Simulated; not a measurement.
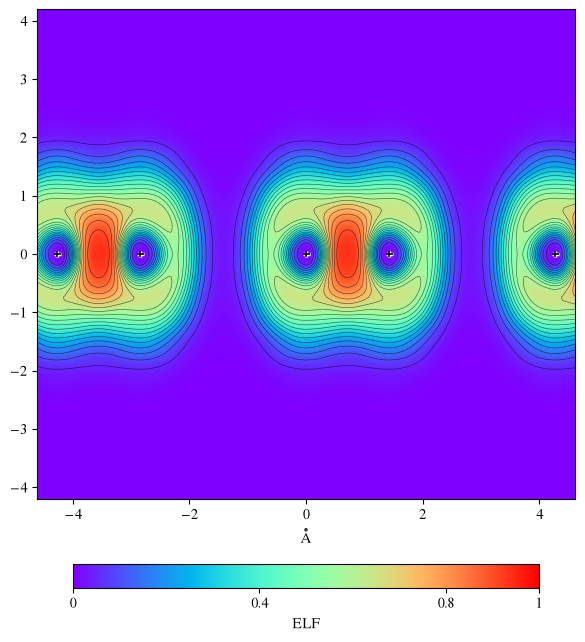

The ELF on a plane through atoms (crosses mark nuclei in the plane).

The calculation used DFT PBE+D3(BJ), scalar-relativistic, plane waves, PAW.

Candidates:
A. C (slab), a = 2.47 Å, b = 2.47 Å, c = 26.00 Å, α = 90.00°, β = 90.00°, γ = 60.00°. 
B. ZrS₂ (slab), a = 3.90 Å, b = 3.90 Å, c = 32.00 Å, α = 90.00°, β = 90.00°, γ = 120.00°. Changed on purpose from its base cell (biaxial strain +0.070, atoms relaxed).
C. SbAs (slab), a = 3.98 Å, b = 3.98 Å, c = 28.83 Å, α = 90.00°, β = 90.00°, γ = 120.00°. Changed on purpose from its base cell (biaxial strain +0.040, atoms relaxed).

Which system is this?

Answer. Candidate A: C on the (11̄0) plane of the calculation cell, a cut from vacuum to vacuum, which holds C. C–C (1.42 Å): the ELF peaks at about 0.95 between the atoms; localised, covalent bonding.

Wall-clock times: PBE+D3(BJ) single point (2 atoms), 11 s; PBE+D3(BJ) relaxation (2 runs, 2 to 3 atoms), 43 to 51 s each. They ran on one thread (processor not recorded). The times give a sense of scale, and aren't a controlled comparison. The program was a development build.
